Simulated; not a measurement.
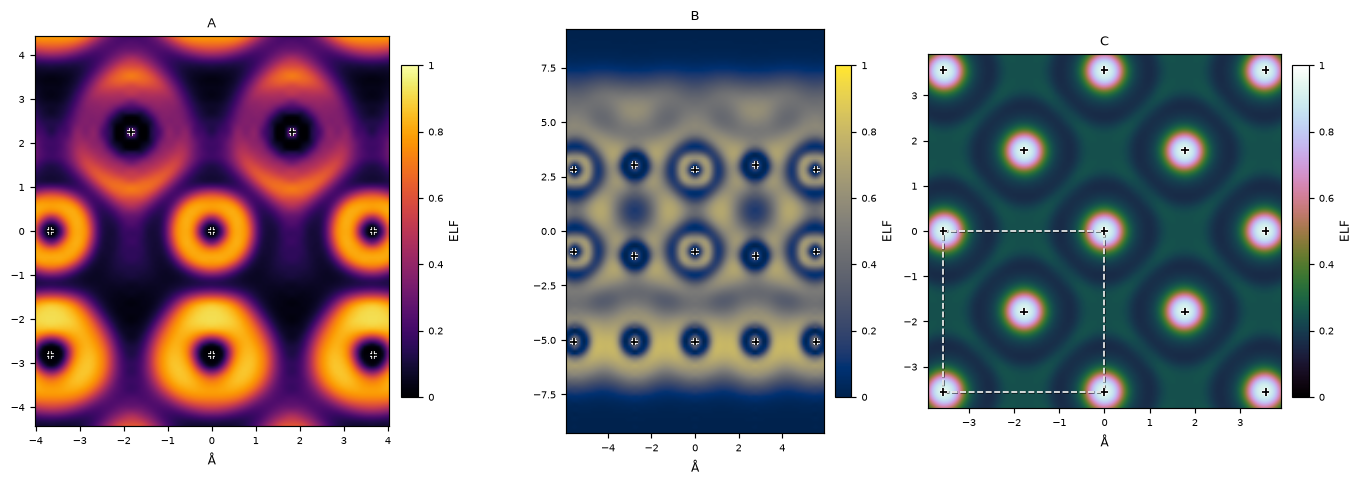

The ELF of 3 systems, each on a plane through atoms (crosses mark nuclei in the plane).

Method: DFT PBEsol, scalar-relativistic, plane waves, PAW.

System 1: ZrGeS, the (010) plane of the conventional cell. Space group P4/nmm; changed on purpose from its base cell (volume × 1.06, shape and atoms relaxed); computed pressure about −7 GPa in this cell.

```
CELL_PARAMETERS angstrom
3.66936 0.00000 0.00000
0.00000 3.66936 0.00000
0.00000 0.00000 8.15853
ATOMIC_POSITIONS crystal
Zr 0.00000 0.50000 0.27578
Zr 0.50000 0.00000 0.72422
Ge 0.00000 0.00000 0.00000
Ge 0.50000 0.50000 0.00000
S 0.00000 0.50000 0.62095
S 0.50000 0.00000 0.37905
```

System 2: TiAl2 (slab), the (110) plane of the calculation cell, a cut from vacuum to vacuum. Not relaxed (largest force 0.8 eV/Å); computed without spin polarisation.

```cif
data_structure
_symmetry_space_group_name_H-M 'P 1'
_symmetry_Int_Tables_number 1
_cell_length_a 3.9007
_cell_length_b 3.9724
_cell_length_c 25.1697
_cell_angle_alpha 90.000
_cell_angle_beta 90.000
_cell_angle_gamma 90.000
_cell_volume 390.01
loop_
_atom_site_label
_atom_site_type_symbol
_atom_site_fract_x
_atom_site_fract_y
_atom_site_fract_z
_atom_site_occupancy
Al1 Al 0.50000 0.00000 0.29798 1
Al2 Al 0.00000 0.50000 0.29798 1
Ti1 Ti 0.00000 0.00000 0.37278 1
Al3 Al 0.50000 0.50000 0.38077 1
Al4 Al 0.00000 0.50000 0.45461 1
Ti2 Ti 0.50000 0.00000 0.46260 1
Al5 Al 0.00000 0.00000 0.53740 1
Al6 Al 0.50000 0.50000 0.53740 1
Ti3 Ti 0.50000 0.00000 0.61221 1
Al7 Al 0.00000 0.50000 0.62020 1
Al8 Al 0.50000 0.50000 0.69403 1
Ti4 Ti 0.00000 0.00000 0.70202 1
```

System 3: Cu, the (100) plane of the conventional cell. Space group Fm-3m; a cell that goes back to a database of computed crystals (as listed there, or changed since), not necessarily the ambient phase; computed without spin polarisation.

```
CELL_PARAMETERS angstrom
3.56341 0.00000 0.00000
0.00000 3.56341 0.00000
0.00000 0.00000 3.56341
ATOMIC_POSITIONS crystal
Cu 0.00000 0.00000 0.00000
Cu 0.50000 0.50000 0.00000
Cu 0.50000 0.00000 0.50000
Cu 0.00000 0.50000 0.50000
```

Q: Match each panel to its system.

A: Panel A is system 1, ZrGeS: the plane holds Zr, Ge and S. Zr–Ge (2.90 Å): the ELF peaks at about 0.60 in the valence shell of Ge, 1.2 Å from its nucleus, and is about 0.40 at the midpoint. Panel B is system 2, TiAl2: the plane holds Al and Ti. Panel C is system 3, Cu: the plane holds Cu. Cu–Cu (2.52 Å): the ELF is about 0.20 at the midpoint: no shared electron pair shows on this line.

Wall times: PBEsol cell relaxation, 15 s on one thread of Intel Xeon Platinum 8259CL (Skylake/Cascade Lake); PBEsol fixed-volume relaxation (6 atoms), 55 s on 2 threads of Arm Neoverse V2; PBEsol single point (12 atoms), 58 s on one thread of Intel Xeon Platinum 8488C (Sapphire Rapids). Launch command of the longest: `dft run input.yaml --threads 1 --pin off --max-ram 2560MiB --backend cpu --events-out ev --progress --plain --runs-dir out`. This isn't a like-for-like benchmark. The hosts were shared with other jobs. The program was a development build.
